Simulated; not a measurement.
# Calculations on HfS2

### Relaxation

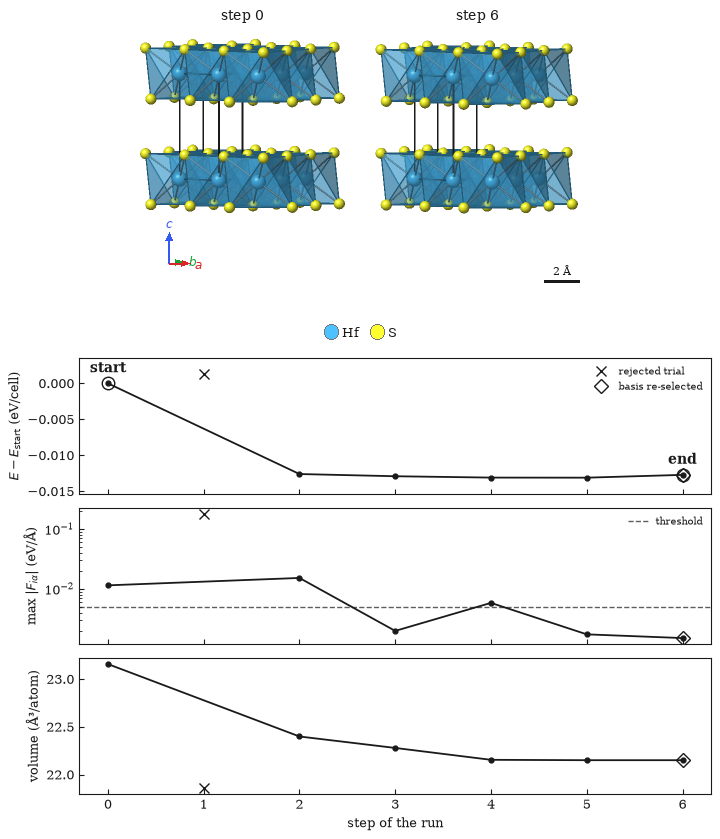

First and last geometry of a relaxation of solid HfS$_{2}$ (set up in P-3m1), with the history of the run. A polyhedral model of the cell of the calculation, repeated 2 × 2 × 1 with one cell outlined, seen from a free direction.

Computed with DFT PBEsol, scalar-relativistic, plane waves, PAW. Settings: plane-wave cutoff 420 eV; k-point mesh 12 × 12 × 6; occupations gaussian; smearing width 0.02 eV; no spin polarisation; cell and atoms relaxed; force threshold 0.005 eV/Å; at most 80 steps.

Question: Did the run converge, and what did it change?

Answer: It converged. The largest moves relative to the cell, 0.046 Å, are those of S atoms. Hf stays in place. The volume changes by −4.3 %, with a = b 3.640 → 3.592 Å (−1.3 %), c 6.056 → 5.946 Å (−1.8 %). Near-neighbour distances that change, for instance: Hf–S 2.541 → 2.530 Å. The space group stays P-3m1 (No. 164). Over 4 accepted moves (6 points after the start) the energy falls by 12.7 meV per cell of the calculation. Largest force component: 0.011 eV/Å at the start, 0.0015 eV/Å at the end. Pressure: −1.49 GPa at the start and 0.00 GPa at the end. The line search rejected the trial step at point 1 of the run, counted from 0. The SCF was repeated once at an unchanged geometry on a basis and grid sized afresh for the cell, which shifted the energy by 0.4 meV per cell of the calculation at most. The run took 34 s on 2 threads of Intel(R) Xeon(R) Processor @ 2.70GHz, with other jobs on the host, peak memory 0.49 GiB.

```tsv
step	E − E(0), meV/atom	largest force component, eV/Å	pressure, GPa	volume, Å³/atom	note
0	0.00	0.0114	-1.49	23.157	
1	0.42	0.1781	0.53	21.859	rejected
2	-4.20	0.0152	-0.02	22.399	
3	-4.30	0.0020	-0.02	22.279	
4	-4.36	0.0058	0.00	22.155	
5	-4.37	0.0017	0.00	22.151	
6	-4.24	0.0015	0.00	22.151	same geometry, new basis
```

Limits of the set-up: layers or molecules are held without a dispersion correction, so any spacing between them is unreliable.

### Relaxation

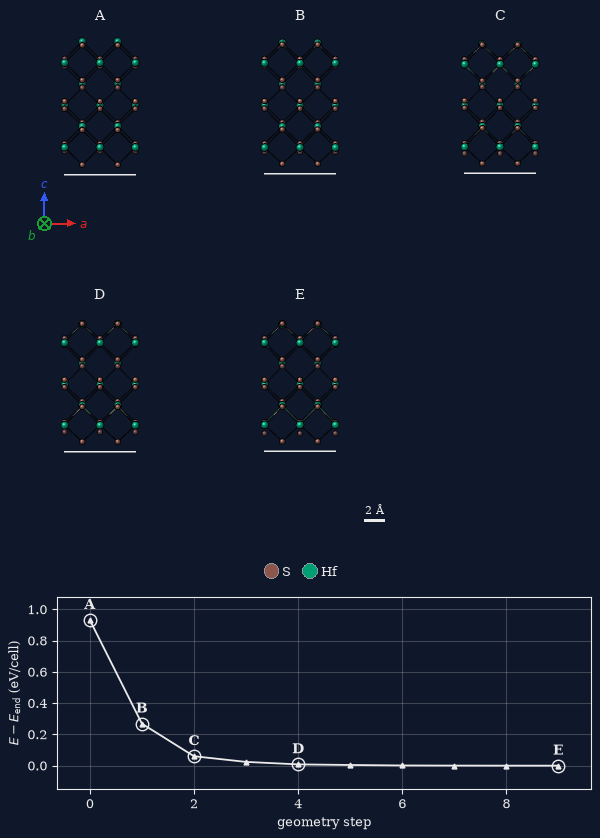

Frames of a relaxation of a slab of composition HfS2 (cut from the P-3m1 phase), marked on the history of the run. The picture is a ball-and-stick view of the 2 × 1 repeat of the cell, outlined in the plane, without the vacuum (origin shifted), seen along the b axis.

Case: (1 0 2) slab, atoms relaxed. The slab is the (1 0 2) face of HfS2.

Level of theory: DFT PBEsol, scalar-relativistic, plane waves, PAW.

The input:
```yaml
crystal:
  lattice:
    - [3.5922573142, 0.0, 0.0]
    - [0.0, 8.6064923829, 0.0]
    - [0.0, 0.0, 27.5115988785]
  atoms:
    - { symbol: S, position: [0.0, 0.2905928979, 0.272612291] }
    - { symbol: S, position: [0.5, 0.9707277685, 0.3227592078] }
    - { symbol: Hf, position: [0.5, 0.2613206664, 0.3367495639] }
    - { symbol: S, position: [0.5, 0.5519135643, 0.35073992] }
    - { symbol: S, position: [0.0, 0.2320484349, 0.4008868368] }
    - { symbol: Hf, position: [0.0, 0.5226413328, 0.4148771929] }
    - { symbol: S, position: [0.0, 0.8132342308, 0.4288675491] }
    - { symbol: S, position: [0.5, 0.4933691013, 0.4790144658] }
    - { symbol: Hf, position: [0.5, 0.7839619992, 0.4930048219] }
    - { symbol: S, position: [0.5, 0.0745548972, 0.5069951781] }
    - { symbol: S, position: [0.0, 0.7546897677, 0.5571420948] }
    - { symbol: Hf, position: [0.0, 0.0452826657, 0.5711324509] }
    - { symbol: S, position: [0.0, 0.3358755636, 0.5851228071] }
    - { symbol: S, position: [0.5, 0.0160104341, 0.6352697238] }
    - { symbol: Hf, position: [0.5, 0.3066033321, 0.64926008] }
    - { symbol: S, position: [0.5, 0.59719623, 0.6632504361] }
    - { symbol: S, position: [0.0, 0.2773311006, 0.7133973528] }
    - { symbol: Hf, position: [0.0, 0.5679239985, 0.727387709] }
basis:
  ecutwfc: 420
kpoints:
  mp_grid: { grid: [7, 3, 1] }
hamiltonian:
  xc: pbesol
scf:
  occupations: { method: gaussian, width: 0.05 }
output:
  forces: true
  eigenvalues: true
  write_density: true
  write_potential: true
  elf: true
  volumetric_format: npy
relax:
  adjacent_minimum: "off"
  f_tol: 0.02
  max_steps: 60
efield:
  axis: 3
  dipole_correction: true
  ramp_width: 0.04
```

Run as
```bash
dft run input.yaml --threads 2 --pin off --max-ram 5120MiB --backend cpu --events-out ev --progress --plain --runs-dir out
```

Describe the path.

Answer. The atom that moves furthest relative to the layer's centre is Hf18 (0.43 Å at 26° to the normal (−c side)). Largest moves by element: Hf 0.43 Å, S 0.36 Å. The cell stays as it was. Some distances before and after: Hf15–Hf18 3.592 → 3.325 Å, Hf15–S16 2.530 → 2.752 Å, S17–Hf18 2.530 → 2.330 Å, S16–Hf18 2.530 → 2.381 Å. Bond angles that change, for instance: S16–Hf18–S17 89.6° → 106.5°, S2–Hf3–S4 180.0° → 164.7°, S2–Hf3–S5 90.4° → 103.2°. The energy falls by 0.932 eV per cell of the calculation in 9 geometry steps. Largest force component: 1.4 eV/Å at the start, 0.014 eV/Å at the end. From step 0 to 1: Hf18 moves most (0.20 Å), energy −0.663 eV per cell of the calculation. From step 1 to 2: S and Hf atoms move most (0.19 Å), energy −0.208 eV per cell of the calculation. From step 2 to 4: S16 moves most (0.11 Å), energy −52.1 meV per cell of the calculation. From step 4 to 9: S2 moves most (0.15 Å), energy −8.3 meV per cell of the calculation.

### A change

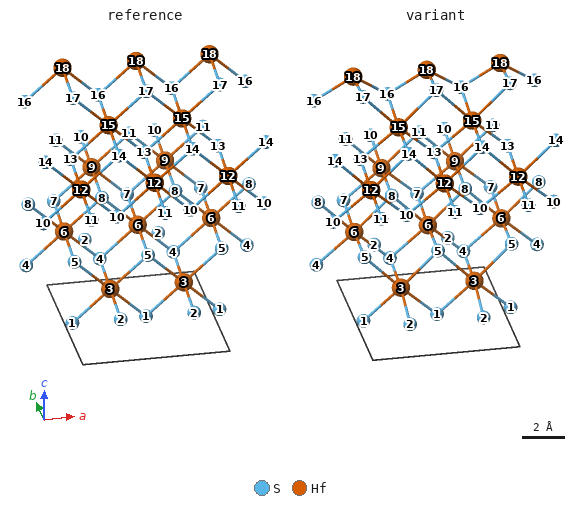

Left: a (1 0 2) slab of HfS$_{2}$ as cut from the relaxed bulk. Right: the same structure after one change, at the same scale. Style: ball-and-stick. Shown: the 2 × 1 repeat of the cell, outlined in the plane, without the vacuum, from a free direction.

These are results of DFT PBEsol, scalar-relativistic, plane waves, PAW, not measurements. Set-up: plane-wave cutoff 420 eV; occupations gaussian; no spin polarisation. The k-mesh is chosen for each cell (12×12×6, 7×3×1). Smearing widths differ between the runs.

The atoms of the slab are relaxed at the bulk's in-plane cell.

Q: What does the change do?

A: The surface energy (mean of the two faces) falls from 2.07 to 1.83 J/m². The top spacing, between the Hf and S planes, goes from 0.38 to -0.06 Å (−116.8 %), the bottom one (S to S) from 1.38 to 0.81 Å (−41.3 %). The lattice vectors keep their values. The largest move relative to the layer's centre is that of Hf18, 0.43 Å at 26° to the normal (−c side). By element the largest moves are Hf 0.43 Å, S 0.36 Å. Some distances before and after: Hf–S 2.530 → 2.330 to 2.752 Å.

Limits of the set-up: layers or molecules are held without a dispersion correction, so any spacing between them is unreliable.
